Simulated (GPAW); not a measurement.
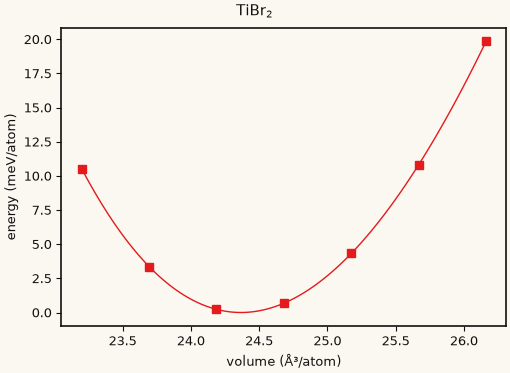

The picture above shows the energy against volume for TiBr₂, space group P-3m1 (No. 164).

Structure:
```
CELL_PARAMETERS angstrom
3.62900 0.00000 0.00000
-1.81450 3.14281 0.00000
0.00000 0.00000 6.49200
ATOMIC_POSITIONS crystal
Br 0.66667 0.33333 0.75000
Br 0.33333 0.66667 0.25000
Ti 0.00000 0.00000 0.00000
```

Calculation (GPAW 26.7.0): PAW DFT in plane waves, on a grid or in atomic orbitals, no spin polarisation; energies at scaled volumes of the given cell, shape and fractions fixed, counted from the fit's minimum, third-order Birch-Murnaghan fit. Level: PBE.

| setting | value |
| --- | --- |
| k mesh | 8×8×4 |
| occupations | Fermi–Dirac |
| smearing width | 0.05 eV |
| potentials | GPAW PAW data sets (gpaw data 1.2.1) |
| wave cutoff | 600 eV |
| program settings | basis pw |

From this curve and the settings, what does the calculation give for the pressure at the same points?

The pressure falls from 2.78 GPa at volume 23.20 Å³/atom to −3.53 GPa at 26.16 Å³/atom, and changes sign near 24.26 Å³/atom.

| volume (Å³/atom) | pressure (GPa) |
| --- | --- |
| 23.20 | 2.78 |
| 23.69 | 1.40 |
| 24.19 | 0.17 |
| 24.68 | −0.92 |
| 25.17 | −1.89 |
| 25.67 | −2.76 |
| 26.16 | −3.53 |

Keep in mind: the atomic fractions, and in a volume scan the shape, are frozen while scaling, which makes layered, chain and framework solids too stiff.

A run of the PBE equation of state behind this (3 atoms in its input) took 3.9 min on one thread of Arm Neoverse V2. The host was shared with other jobs, which can slow a run.
